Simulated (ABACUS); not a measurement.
## Electronic-structure run, with input and output: KBr (part 2 of 2)

KBr (Fm-3m, 2 atoms in the cell); Kohn-Sham DFT of a periodic cell, r2SCAN, SG15 ONCV 1.2 PBE, no spin polarisation (ABACUS 3.10.1); cutoff 1360.57 eV, 5×5×5 k-mesh, fermi-dirac of 0.05 eV. The structure derives from an entry of the Crystallography Open Database.

Geometry of the input (Å; fractional positions):
```
0.0000  3.3000  3.3000
3.3000  0.0000  3.3000
3.3000  3.3000  0.0000
Br 0.5000  0.5000  0.5000
K  0.0000  0.0000  0.0000
```

**What the program printed, continued**
```
----------------------------------------------------------

 LCAO ALGORITHM --------------- ION=   1  ELEC=   5--------------------------------

 Density error is 0.000294308559656
----------------------------------------------------------
     Energy           Rydberg                 eV
----------------------------------------------------------
 E_KohnSham     -84.1589181927       -1145.0408249366
 E_Harris       -84.1586605381       -1145.0373193664
 E_Fermi        0.1623504510         2.2088912068
----------------------------------------------------------

 LCAO ALGORITHM --------------- ION=   1  ELEC=   6--------------------------------

 Density error is 0.000152425625601
----------------------------------------------------------
     Energy           Rydberg                 eV
----------------------------------------------------------
 E_KohnSham     -84.1589187532       -1145.0408325632
 E_Harris       -84.1595225355       -1145.0490474428
 E_Fermi        0.1622927176         2.2081057036
----------------------------------------------------------

 LCAO ALGORITHM --------------- ION=   1  ELEC=   7--------------------------------

 Density error is 7.71369033602e-06
----------------------------------------------------------
     Energy           Rydberg                 eV
----------------------------------------------------------
 E_KohnSham     -84.1589188001       -1145.0408332012
 E_Harris       -84.1590803922       -1145.0430317736
 E_Fermi        0.1623094621         2.2083335233
----------------------------------------------------------

 LCAO ALGORITHM --------------- ION=   1  ELEC=   8--------------------------------

 Density error is 2.48609186697e-06
----------------------------------------------------------
     Energy           Rydberg                 eV
----------------------------------------------------------
 E_KohnSham     -84.1589188004       -1145.0408332054
 E_Harris       -84.1588594974       -1145.0400263461
 E_Fermi        0.1622937790         2.2081201449
----------------------------------------------------------

 LCAO ALGORITHM --------------- ION=   1  ELEC=   9--------------------------------

 Density error is 1.93884692682e-07
----------------------------------------------------------
     Energy           Rydberg                 eV
----------------------------------------------------------
 E_KohnSham     -84.1589188005       -1145.0408332059
 E_Harris       -84.1589235143       -1145.0408973413
 E_Fermi        0.1622978837         2.2081759913
----------------------------------------------------------

 LCAO ALGORITHM --------------- ION=   1  ELEC=  10--------------------------------

 Density error is 1.28234439342e-08
----------------------------------------------------------
     Energy           Rydberg                 eV
----------------------------------------------------------
 E_KohnSham     -84.1589188005       -1145.0408332058
 E_KS(sigma->0) -84.1589188005       -1145.0408332058
 E_Harris       -84.1589189206       -1145.0408348395
 E_band         -10.6180677776       -144.4662235255
 E_one_elec     -30.9517439663       -421.1200809793
 E_Hartree      19.6730328142        267.6653432144
 E_xc           -14.0823324800       -191.5999628586
 E_Ewald        -58.7978751684       -799.9861325824
 E_entropy(-TS) -0.0000000000        -0.0000000000
 E_descf        0.0000000000         0.0000000000
 E_exx          0.0000000000         0.0000000000
 E_Fermi        0.1622975825         2.2081718930
----------------------------------------------------------

 charge density convergence is achieved
 final etot is -1145.0408332 eV
 EFERMI = 2.208171893 eV

 STATE ENERGY(eV) AND OCCUPATIONS    NSPIN == 1
 1/10 kpoint (Cartesian) = 0.0000 0.0000 0.0000 (2029 pws)
       1       -28.3192      0.0160000
       2       -12.0880      0.0160000
       3       -10.8831      0.0160000
       4       -10.8831      0.0160000
       5       -10.8831      0.0160000
       6       0.770400      0.0160000
       7       0.770400      0.0160000
       8       0.770400      0.0160000
       9        5.74443    3.07986e-33
      10        10.0063    2.95496e-70
      11        10.0063    2.95496e-70
      12        10.0063    2.95496e-70
      13        10.3722    1.95911e-73
      14        10.3722    1.95911e-73
      15        18.2399        0.00000
      16        18.2399        0.00000
      17        18.2399        0.00000
      18        20.4846        0.00000

 2/10 kpoint (Cartesian) = 0.030303 0.030303 0.030303 (2043 pws)
       1       -28.3173       0.128000
       2       -12.1479       0.128000
       3       -10.8849       0.128000
       4       -10.8849       0.128000
       5       -10.7972       0.128000
       6       0.283407       0.128000
       7       0.649280       0.128000
       8       0.649280       0.128000
       9        6.68625    1.62609e-40
      10        10.1492    1.35635e-70
      11        10.5032    1.14143e-73
      12        10.5032    1.14143e-73
      13        10.9334    2.09161e-77
      14        10.9334    2.09161e-77
      15        16.0666        0.00000
      16        17.3350        0.00000
      17        17.3350        0.00000
      18        18.3947        0.00000

 3/10 kpoint (Cartesian) = 0.060606 0.060606 0.060606 (2040 pws)
       1       -28.3144       0.128000
       2       -12.2315       0.128000
       3       -10.8879       0.128000
       4       -10.8879       0.128000
       5       -10.6702       0.128000
       6      -0.329225       0.128000
       7       0.467246       0.128000
       8       0.467246       0.128000
       9        8.71367    3.99154e-58
      10        10.5786    2.52814e-74
      11        11.6029    3.20520e-83
      12        11.6029    3.20520e-83
      13        12.3672        0.00000
      14        12.3672        0.00000
      15        13.2822        0.00000
      16        14.8371        0.00000
      17        14.8371        0.00000
      18        16.9153        0.00000

 4/10 kpoint (Cartesian) = 0.0000 0.0000 0.060606 (2027 pws)
       1       -28.3168      0.0960000
       2       -12.1304      0.0960000
       3       -10.8951      0.0960000
       4       -10.8951      0.0960000
       5       -10.8037      0.0960000
       6       0.199596      0.0960000
       7       0.652464      0.0960000
       8       0.652464      0.0960000
       9        6.84473    5.12373e-42
      10        9.56889    1.11646e-65
      11        10.6254    7.43894e-75
      12        10.9422    1.31628e-77
      13        10.9422    1.31628e-77
      14        11.3206    6.80907e-81
      15        14.7481        0.00000
      16        16.7960        0.00000
      17        16.7960        0.00000
      18        18.4091        0.00000

 5/10 kpoint (Cartesian) = 0.030303 0.030303 0.090909 (2023 pws)
       1       -28.3142       0.384000
       2       -12.1514       0.384000
       3       -10.9032       0.384000
       4       -10.9008       0.384000
       5       -10.7652       0.384000
       6      -0.119013       0.384000
       7       0.434711       0.384000
       8       0.513314       0.384000
       9        8.23607    1.68525e-53
      10        9.67108    5.78480e-66
      11        11.3369    1.96299e-80
      12        11.4992    7.64012e-82
      13        11.8451    7.56621e-85
      14        11.8911    3.01484e-85
      15        12.8237        0.00000
      16        15.5763        0.00000
      17        15.7403        0.00000
      18        17.6153        0.00000

 6/10 kpoint (Cartesian) = 0.18182 -0.060606 -0.060606 (2073 pws)
       1       -28.3132       0.384000
       2       -12.1786       0.384000
       3       -10.9184       0.384000
       4       -10.8941       0.384000
       5       -10.7168       0.384000
       6      -0.233046       0.384000
       7       0.314374       0.384000
       8       0.427469       0.384000
       9        9.16057    1.57225e-61
      10        10.6615    1.44440e-74
      11        10.8938    1.38726e-76
      12        11.8657    5.01084e-85
      13        11.8783    3.89640e-85
      14        12.7611        0.00000
      15        13.3305        0.00000
      16        14.3791        0.00000
      17        14.5578        0.00000
      18        16.8985        0.00000

[... levels at 4 further k points ...]

 correction force for each atom along direction 1 is -2.76595e-15
 correction force for each atom along direction 2 is -1.44140e-14
 correction force for each atom along direction 3 is 3.23737e-15
------------------------------------------------------------------------------------------
 TOTAL-FORCE (eV/Angstrom)
------------------------------------------------------------------------------------------
                       Br1         0.0000000000         0.0000000000         0.0000000000
                        K1         0.0000000000         0.0000000000         0.0000000000
------------------------------------------------------------------------------------------

----------------------------------------------------------------
 TOTAL-STRESS (KBAR)
----------------------------------------------------------------
        -0.7176300789         0.0000000000        -0.0000000000
         0.0000000000        -0.7176300789        -0.0000000000
         0.0000000000         0.0000000000        -0.7176300789
----------------------------------------------------------------
 TOTAL-PRESSURE: -0.717630 KBAR

 --------------------------------------------
 !FINAL_ETOT_IS -1145.0408332058334508 eV
 --------------------------------------------
```

**Standard output**
```
ABACUS v3.10.1

               Atomic-orbital Based Ab-initio Computation at UStc

 dft_functional readin is: MGGA_X_R2SCAN+MGGA_C_R2SCAN
 dft_functional in pseudopot file is: PBE
 Please make sure this is what you need
 dft_functional readin is: MGGA_X_R2SCAN+MGGA_C_R2SCAN
 dft_functional in pseudopot file is: PBE
 Please make sure this is what you need

%%%%%%%%%%%%%%%%%%%%%%%%%%%%%%%%%%%%%%%%%%%%%%%%%%%%%%%%%%%%%%%%%%%%%%%%%%%%%%%%%%%%%%%%%%%%%%%%%%%%%%%%%
 Warning: the number of valence electrons in pseudopotential > 1 for K: [Ar] 4s1
 Pseudopotentials with additional electrons can yield (more) accurate outcomes, but may be less efficient.
 If you're confident that your chosen pseudopotential is appropriate, you can safely ignore this warning.
%%%%%%%%%%%%%%%%%%%%%%%%%%%%%%%%%%%%%%%%%%%%%%%%%%%%%%%%%%%%%%%%%%%%%%%%%%%%%%%%%%%%%%%%%%%%%%%%%%%%%%%%%

 UNIFORM GRID DIM        : 60 * 60 * 60
 UNIFORM GRID DIM(BIG)   : 20 * 20 * 20
func,idMGGA_X_R2SCAN 497
func,idMGGA_C_R2SCAN 498
 ---------------------------------------------------------
 Self-consistent calculations for electrons
 ---------------------------------------------------------
 SPIN    KPOINTS         PROCESSORS  THREADS     NBASE
 1       10              4           4           27
 ---------------------------------------------------------
 Use Systematically Improvable Atomic bases
 ---------------------------------------------------------
 ELEMENT ORBITALS        NBASE       NATOM       XC
 Br      2s2p1d-7au      13          1
 K       3s2p1d-10au     14          1
 ---------------------------------------------------------
 Initial plane wave basis and FFT box
 ---------------------------------------------------------
 -------------------------------------------
 SELF-CONSISTENT :
 -------------------------------------------
 START CHARGE      : atomic
 ITER       ETOT/eV          EDIFF/eV         DRHO         DKIN
 GE1     -1.14470823e+03   0.00000000e+00   7.3487e-02   2.9993e-01
 GE2     -1.14501914e+03  -3.10912197e-01   3.3991e-02   1.2870e-01
 GE3     -1.14503964e+03  -2.04968208e-02   1.7444e-02   1.4096e-02
 GE4     -1.14504074e+03  -1.09848504e-03   1.5142e-03   1.0060e-03
 GE5     -1.14504082e+03  -8.76691080e-05   2.9431e-04   1.2458e-03
 GE6     -1.14504083e+03  -7.62666115e-06   1.5243e-04   1.5905e-04
 GE7     -1.14504083e+03  -6.37937456e-07   7.7137e-06   2.3708e-05
 GE8     -1.14504083e+03  -4.21209920e-09   2.4861e-06   2.3773e-06
 GE9     -1.14504083e+03  -4.64616680e-10   1.9388e-07   2.1186e-07
 GE10    -1.14504083e+03   1.66279794e-11   1.2823e-08   7.8780e-08
----------------------------------------------------------------
 TOTAL-STRESS (KBAR)
----------------------------------------------------------------
        -0.7176300789         0.0000000000        -0.0000000000
         0.0000000000        -0.7176300789        -0.0000000000
         0.0000000000         0.0000000000        -0.7176300789
----------------------------------------------------------------
 TOTAL-PRESSURE: -0.717630 KBAR
```

**File mulliken.txt**
```
 0
CALCULATE THE MULLIkEN ANALYSIS FOR EACH ATOM
 Total charge:	16
Decomposed Mulliken populations
0                             Zeta of Br              Spin 1
s                                      0              1.9755
s                                      1              0.0017
SUM OVER M+Zeta                                       1.9772

pz                                     0              1.8709
px                                     0              1.9453
py                                     0              1.9152
SUM OVER M                                            5.7313
pz                                     1              0.0095
px                                     1              0.0069
py                                     1              0.0023
SUM OVER M                                            0.0187
SUM OVER M+Zeta                                       5.7500

dz^2                                   0              0.0028
dxz                                    0              0.0011
dyz                                    0              0.0012
dx^2-y^2                               0              0.0018
dxy                                    0              0.0017
SUM OVER M                                            0.0086
SUM OVER M+Zeta                                       0.0086

SUM OVER M+Zeta+L                                     7.7359

Total Charge on atom:                 Br              7.7359


1                              Zeta of K              Spin 1
s                                      0              1.9988
s                                      1              0.1714
s                                      2              0.0018
SUM OVER M+Zeta                                       2.1720

pz                                     0              1.9994
px                                     0              2.0010
py                                     0              1.9989
SUM OVER M                                            5.9992
pz                                     1              0.0042
px                                     1              0.0074
py                                     1              0.0031
SUM OVER M                                            0.0147
SUM OVER M+Zeta                                       6.0140

dz^2                                   0              0.0329
dxz                                    0              0.0064
dyz                                    0              0.0091
dx^2-y^2                               0              0.0227
dxy                                    0              0.0071
SUM OVER M                                            0.0781
SUM OVER M+Zeta                                       0.0781

SUM OVER M+Zeta+L                                     8.2641

Total Charge on atom:                  K              8.2641
```

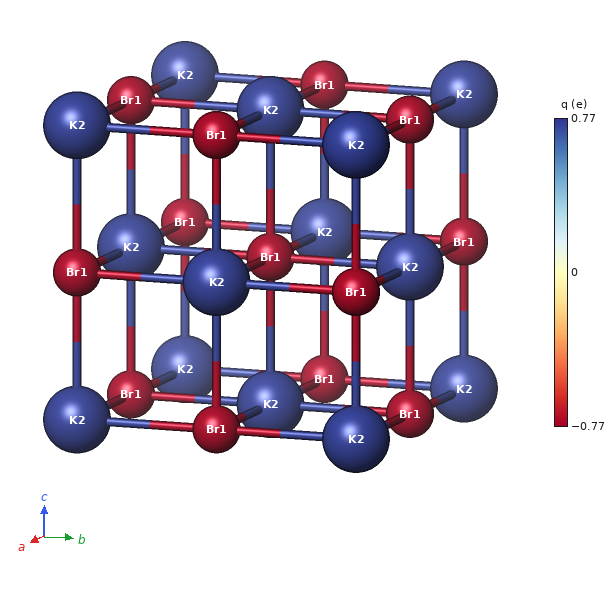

Figure 1. Mulliken charges, as the colour of each atom (ball-and-stick view of the cell 4 times as large as that of the calculation, set on its symmetry axes, seen slightly off an axis; atoms are numbered from 1 in the order of the input). By element: Br −0.74 and K +0.74 e.
